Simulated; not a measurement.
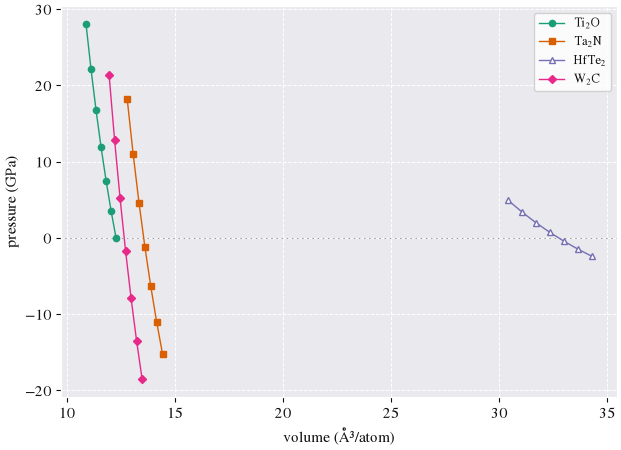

Calculation: all-electron LAPW DFT, no spin polarisation; energies at scaled volumes of the given cell, shape and fractions fixed, counted from the fit's minimum, third-order Birch-Murnaghan fit. Level: PBE.

```json
{"setting": "occupations", "value": "Fermi–Dirac"}
{"setting": "smearing width", "value": "0.05 eV"}
{"setting": "potentials", "value": "all electron LAPW, scalar relativistic"}
```

**Figure.** Pressure against volume, with one curve for each compound, for HfTe₂, Ta₂N, Ti₂O and W₂C (all in space group P-3m1 (No. 164)).

Settings that differ: Ti2O: k mesh 10×10×6; Ta2N: k mesh 10×10×6; HfTe2: k mesh 8×8×4; W2C: k mesh 10×10×6.

The fitted equilibrium volumes, smallest first, are Ti₂O 12.288, W₂C 12.663, Ta₂N 13.564, HfTe₂ 32.742 Å³/atom. The fitted bulk moduli, smallest first, are HfTe₂ 57.7, Ti₂O 181.3, Ta₂N 278.9, W₂C 334.4 GPa. For Ti₂O, the pressure falls from 28.02 GPa at volume 10.90 Å³/atom to −0.07 GPa at 12.29 Å³/atom. For Ta₂N, the pressure falls from 18.19 GPa at volume 12.80 Å³/atom to −15.24 GPa at 14.44 Å³/atom, and changes sign near 13.57 Å³/atom. For HfTe₂, the pressure falls from 4.93 GPa at volume 30.42 Å³/atom to −2.43 GPa at 34.30 Å³/atom, and changes sign near 32.75 Å³/atom.

Caveats: the fit and the printed pressures don't fully agree, or the minimum lies near the end of the range (Ti2O); shape and atomic fractions are frozen while scaling, which makes layered, chain and framework solids too stiff.

Run times: 4 timed runs behind this (PBE equation of state; inputs of 3 atoms) took 1.9 to 3.9 min of wall time each, on 2 threads of Arm Neoverse V1 or Intel Xeon Platinum 8375C (Ice Lake). The hosts were shared, and the program was a development build.
